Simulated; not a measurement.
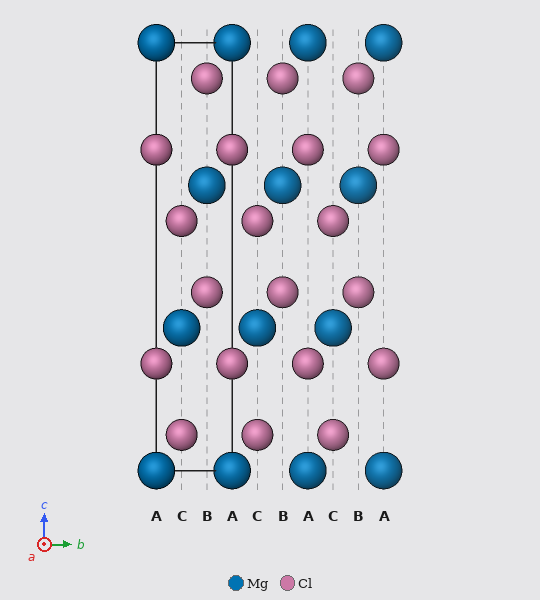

Projection along an edge of the hexagonal mesh, stacking direction c upwards. The dashed lines mark the three columns A (0, 0), B (1/3, 2/3) and C (2/3, 1/3). The sequence starts with the first layer at or above the cell's origin.

System MgCl₂; source of the atomic positions: a calculation's input that goes back to an entry of the Crystallography Open Database (an earlier step may have relaxed or displaced it).

Give the sequence of layers in one repeat, with element and column.

Mg(A) – Cl(C) – Cl(A) – Mg(C) – Cl(B) – Cl(C) – Mg(B) – Cl(A) – Cl(B) (nine layers in 17.59 Å).

How are the Cl layers alone stacked?

Cl layers alone: CABCAB, the cubic close-packed type.

Which positions between or in the Cl layers do the other atoms fill?

Mg: three octahedral sites in each hexagonal cell. Three of the six gaps between Cl layers are empty, 2.93 Å wide.

What short polytype symbol fits?

Polytype symbol 3R, the symbol of a layered MX2 polytype (number of slabs in the repeat and lattice).

Time and hardware: the PBE+D3(BJ) single point behind this (18 atoms in its input) took 2.4 s (wall time) on 4 threads (processor not recorded). Command: `dft run input.yaml --threads 4 --pin off --max-ram 5120MiB --backend cpu --events-out ev --progress --plain --runs-dir out`. The program was a development build.
